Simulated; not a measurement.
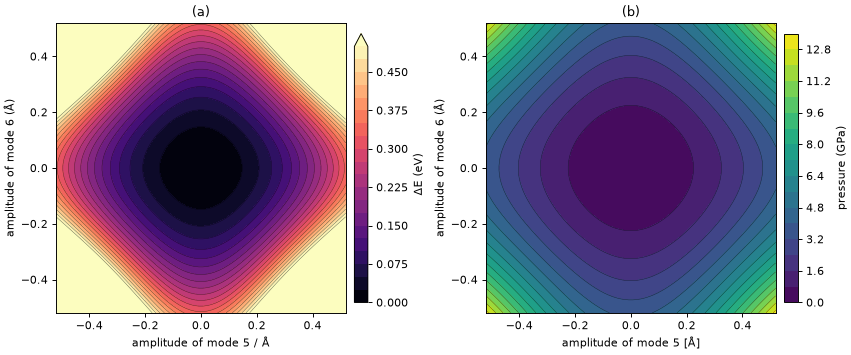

RbBr (Pm-3m, No. 221; 2 atoms in the cell). The energy is mapped over two normal modes frozen in (zone-centre modes of the 2-atom cell of this scan). Coordinates scanned: (1) amplitude of mode 5 (63 cm⁻¹), largest displacement; (2) amplitude of mode 6 (63 cm⁻¹), largest displacement. Nothing is relaxed (the cell and all other modes fixed). The grid has 11 × 11 points; 21 points were computed and 100 follow by symmetry. Points are written as (first, second). All energies are given in eV per cell relative to the lowest grid point. These are results of an electronic-structure code, DFT PBE, scalar-relativistic, plane waves, PAW, not measurements. Settings: cutoff 420 eV, k-mesh 6×6×6, gaussian smearing 0.05 eV, no spin polarisation.

Panel (a) is the energy; panel (b) is the computed pressure, in GPa.

Drawn: filled contours, one colour for all values above the top of the scale. Between grid points the surface is interpolated.

How does the pressure vary over the map, and what is it at the lowest grid point?

Answer. It runs from 0.0 GPa at (0.000 Å, 0.000 Å) to 13.1 GPa at (−0.519 Å, −0.519 Å). At the lowest grid point, (0.000 Å, 0.000 Å), it is 0.0 GPa.

| second ↓, first → | −0.519 | −0.415 | −0.311 | −0.208 | −0.104 | 0.000 | 0.104 | 0.208 | 0.311 | 0.415 | 0.519 |
| --- | --- | --- | --- | --- | --- | --- | --- | --- | --- | --- | --- |
| 0.519 | 13.1 | 10.0 | 7.3 | 5.4 | 4.2 | 3.8 | 4.2 | 5.4 | 7.3 | 10.0 | 13.1 |
| 0.415 | 10.0 | 7.5 | 5.4 | 3.8 | 2.9 | 2.5 | 2.9 | 3.8 | 5.4 | 7.5 | 10.0 |
| 0.311 | 7.3 | 5.4 | 3.7 | 2.5 | 1.7 | 1.5 | 1.7 | 2.5 | 3.7 | 5.4 | 7.3 |
| 0.208 | 5.4 | 3.8 | 2.5 | 1.5 | 0.9 | 0.7 | 0.9 | 1.5 | 2.5 | 3.8 | 5.4 |
| 0.104 | 4.2 | 2.9 | 1.7 | 0.9 | 0.4 | 0.2 | 0.4 | 0.9 | 1.7 | 2.9 | 4.2 |
| 0.000 | 3.8 | 2.5 | 1.5 | 0.7 | 0.2 | 0.0 | 0.2 | 0.7 | 1.5 | 2.5 | 3.8 |
| −0.104 | 4.2 | 2.9 | 1.7 | 0.9 | 0.4 | 0.2 | 0.4 | 0.9 | 1.7 | 2.9 | 4.2 |
| −0.208 | 5.4 | 3.8 | 2.5 | 1.5 | 0.9 | 0.7 | 0.9 | 1.5 | 2.5 | 3.8 | 5.4 |
| −0.311 | 7.3 | 5.4 | 3.7 | 2.5 | 1.7 | 1.5 | 1.7 | 2.5 | 3.7 | 5.4 | 7.3 |
| −0.415 | 10.0 | 7.5 | 5.4 | 3.8 | 2.9 | 2.5 | 2.9 | 3.8 | 5.4 | 7.5 | 10.0 |
| −0.519 | 13.1 | 10.0 | 7.3 | 5.4 | 4.2 | 3.8 | 4.2 | 5.4 | 7.3 | 10.0 | 13.1 |

Cost: the run behind this (2 atoms in its input) needed 3.3 min (wall time) on one thread of Arm Neoverse N1. The command was `dft run input.yaml --threads 1 --pin off --max-ram 2048MiB --backend cpu --events-out ev --progress --plain --runs-dir out`. The host was shared with other jobs. The program was a development build.
